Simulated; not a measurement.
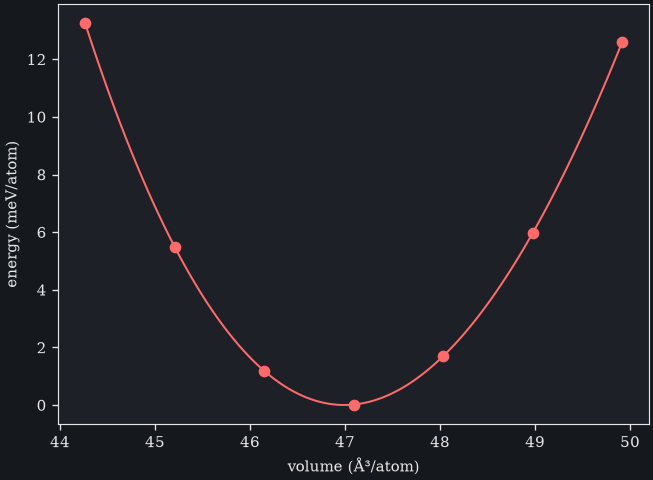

Energy against volume for SnTe, space group F-43m (No. 216).

A third-order Birch–Murnaghan fit gives V0 = 46.99 Å³/atom, B0 = 24.4 GPa and B′ = 3.8. The energy is 13.24 meV/atom at volume 44.27 Å³/atom and 12.60 meV/atom at 49.92 Å³/atom; the lowest computed point is at volume 47.09 Å³/atom (0.01 meV/atom), and no other minimum shows.

Calculation: plane-wave DFT, no spin polarisation; energies at scaled volumes of the given cell, shape and fractions fixed, counted from the fit's minimum, third-order Birch-Murnaghan fit. Level: PBE.

```
       setting        value
        k mesh        7×7×7
   occupations  Fermi–Dirac
smearing width      0.05 eV
    potentials   built-in PAW
   wave cutoff       420 eV
density cutoff      1680 eV
```

Cell as given: a = 5.107 Å, b = 5.107 Å, c = 5.107 Å, α = 60.00°, β = 60.00°, γ = 60.00°; 2 atoms.

The PBE equation of state behind this (2 atoms in its input) took 13 s (wall time) on 2 threads of Arm Neoverse V2. The host was shared, and the program was a development build.
